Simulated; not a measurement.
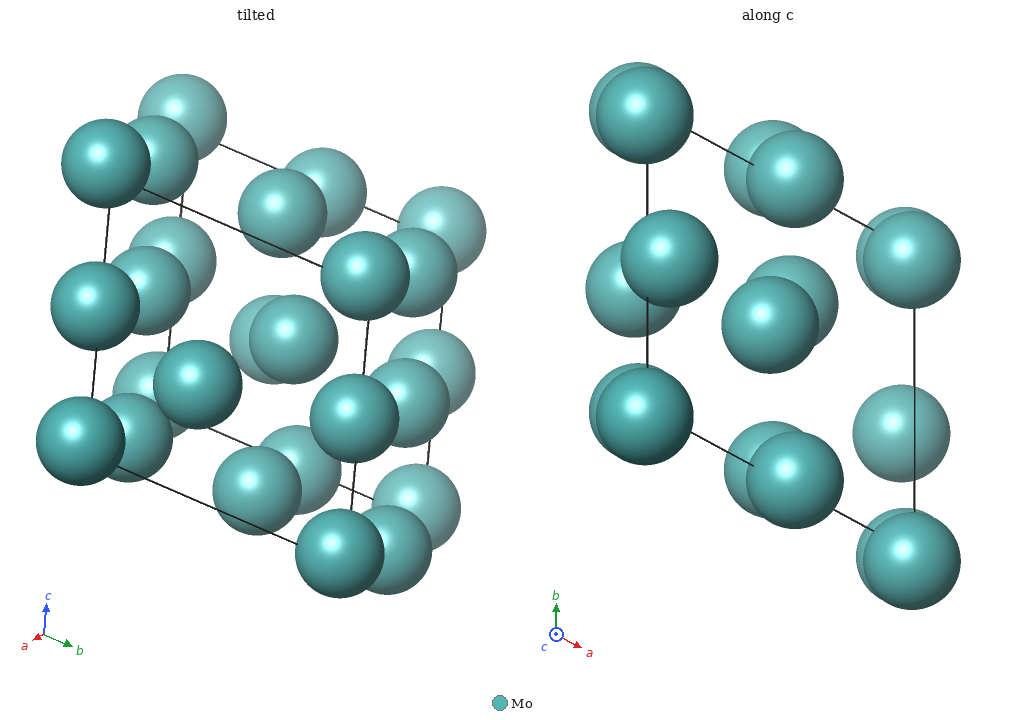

The crystal in a spheres-only representation, seen slightly off an axis and along the c axis. The edges of the simulation cell are marked.

The run was set up as follows:
```yaml
crystal:
  lattice:
    - [-3.126201373, -3.1074730991, 3.0792561391]
    - [-2.9632607179, 2.8834373455, -3.1403512376]
    - [2.9021656194, -2.8967499954, -3.0925687889]
  atoms:
    - { symbol: Mo, position: [0.5320149504, 0.6021150535, 0.5776599657] }
    - { symbol: Mo, position: [-0.049178166, 0.3738799488, 0.3906115747] }
    - { symbol: Mo, position: [0.4689763791, 0.0210943052, 0.5084076157] }
    - { symbol: Mo, position: [-0.0363891747, -0.0294263774, 0.5119635756] }
    - { symbol: Mo, position: [0.459949573, 0.4987472138, -0.0208277053] }
    - { symbol: Mo, position: [0.0825297107, 0.5374859015, 0.0084972607] }
    - { symbol: Mo, position: [0.5520716592, 0.0271441376, -0.0056672764] }
    - { symbol: Mo, position: [-0.0099749317, -0.031040183, 0.0293549893] }
basis:
  ecutwfc: 420
kpoints:
  mp_grid: { grid: [12, 12, 12] }
hamiltonian:
  xc: pbesol
scf:
  occupations: { method: gaussian, width: 0.15 }
output:
  forces: true
  stress: true
  eigenvalues: true
```
Run as:
```sh
dft run input.yaml --threads 2 --pin off --max-ram 5120MiB --backend cpu --events-out ev --progress --plain --runs-dir out
```

Results below were computed with an electronic-structure code, DFT PBEsol, scalar-relativistic, plane waves, PAW; the settings were wavefunction cutoff 420 eV, 12×12×12 k-points, Gaussian smearing of 0.15 eV, no spin polarisation.

Question: Classify it as metallic or gapped, with the value.

Answer: No gap: in this calculation bands cross the Fermi level.

Question: Under what pressure is the structure?

Answer: The computed pressure is 52.0 GPa (compressed: it would expand). The stress isn't hydrostatic: its largest component is 56.3 GPa in size.

Its origin is a structure as deposited in the Crystallography Open Database. The cell was then strained or its atoms displaced on purpose. The program was used for an electronic-structure calculation on it.

At this level of theory the run's own cell isn't at rest (compressed, at 52 GPa and forces up to 9.9 eV/Å), so its distances can differ from those at equilibrium, the more so the softer the solid.

Cost: the PBEsol single point behind this (8 atoms in its input) took 1.8 min on 2 threads of Intel Xeon 6975P-C (Granite Rapids), with a peak memory of 4.1 GiB. The host was shared, so the time is rough. The program was a development build.
